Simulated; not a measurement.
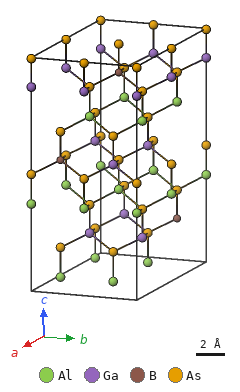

Starting structure of solid Al4Ga3BAs8 (set up in R3m). Style: ball-and-stick. Shown: the conventional cell (3 times the calculation's cell) (origin shifted), from a free direction. Lengths and directions refer to the drawn axes.

Case: 1 of 4 Ga sites taken by B, cell and atoms relaxed.

These are results of DFT r2SCAN, scalar-relativistic, plane waves, PAW, not measurements.

The input:
```yaml
crystal:
  lattice:
    - [0.0, 4.5406870822, 6.4606529668]
    - [-3.9323503638, -2.2703435411, 6.4606529668]
    - [3.9323503638, -2.2703435411, 6.4606529668]
  atoms:
    - { symbol: Al, position: [0.9999553569, 0.9999553569, 0.9999553569] }
    - { symbol: Al, position: [0.9999553569, 0.4999553569, 0.4999553569] }
    - { symbol: Al, position: [0.4999553569, 0.4999553569, 0.9999553569] }
    - { symbol: Al, position: [0.4999553569, 0.9999553569, 0.4999553569] }
    - { symbol: Ga, position: [0.5006942424, 0.5006942424, 0.5006942424] }
    - { symbol: B, position: [0.5006942424, 0.0006942424, 0.0006942424] }
    - { symbol: Ga, position: [0.0006942424, 0.0006942424, 0.5006942424] }
    - { symbol: Ga, position: [0.0006942424, 0.5006942424, 0.0006942424] }
    - { symbol: As, position: [0.1269731054, 0.1269731054, 0.1269731054] }
    - { symbol: As, position: [0.1269731054, 0.6269731054, 0.6269731054] }
    - { symbol: As, position: [0.6269731054, 0.6269731054, 0.1269731054] }
    - { symbol: As, position: [0.6269731054, 0.1269731054, 0.6269731054] }
    - { symbol: As, position: [0.6223782954, 0.6223782954, 0.6223782954] }
    - { symbol: As, position: [0.6223782954, 0.1223782954, 0.1223782954] }
    - { symbol: As, position: [0.1223782954, 0.1223782954, 0.6223782954] }
    - { symbol: As, position: [0.1223782954, 0.6223782954, 0.1223782954] }
basis:
  ecutwfc: 500
kpoints:
  mp_grid: { grid: [6, 6, 6] }
hamiltonian:
  xc: r2scan
scf:
  occupations: { method: gaussian, width: 0.02 }
output:
  forces: true
  stress: true
  eigenvalues: true
relax:
  adjacent_minimum: "off"
  f_tol: 0.015
  max_steps: 60
  cell: { stress_tol: 0.15 }
```

Launched with:
```bash
dft run input.yaml --threads 2 --pin off --max-ram 5120MiB --backend cpu --events-out ev --progress --plain --runs-dir out
```

Predict the outcome.

The energy falls by 49.2 meV per atom in 3 accepted moves (4 points after the start). Largest force component: 1.9 eV/Å at the start, 0.014 eV/Å at the end. The pressure goes from 0.96 to 0.00 GPa. At 1 point the geometry stayed and the basis and grid were re-selected for the new cell (energy shift of less than 0.05 meV per atom at most each time). The largest moves relative to the cell, 0.19 Å, are those of As9, As11 and As12. As9 goes roughly along [−1 1 0]. By element the largest moves are As 0.19 Å, Ga 0.01 Å, B 0.01 Å. Al stays in place. The drawn cell changes at constant volume: a = b 7.865 → 7.877 Å (+0.2 %), c 19.382 → 19.324 Å (−0.3 %). Among the contacts that change: B6–As11 2.402 → 2.215 Å, B6–As14 2.358 → 2.208 Å, Ga5–As11 2.402 → 2.489 Å, Ga5–As13 2.358 → 2.416 Å. Among the angles between lasting bonds that change: As11–Ga5–As12 109.9° → 118.0°, As11–Al3–As14 110.7° → 118.2°, Ga5–As11–Ga8 109.9° → 104.5°. The space group stays R3m (No. 160). Cost: 4.9 min on 2 threads of Intel(R) Xeon(R) 6975P-C (Granite Rapids), with other jobs on the host, peak memory 2.2 GiB.

History of the run:

```
step  E − E(0), meV/atom  largest force component, eV/Å  pressure, GPa  volume, Å³/atom                      note
   0                0.00                         1.9374           0.96           21.630                          
   1              -48.48                         0.1939           0.43           21.499                          
   2              -49.13                         0.0919          -0.06           21.661                          
   3              -49.25                         0.0142           0.00           21.634                          
   4              -49.25                         0.0142           0.00           21.634  same geometry, new basis
```

After the run, drawn alike:

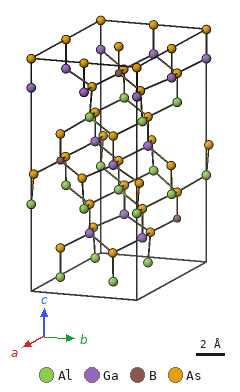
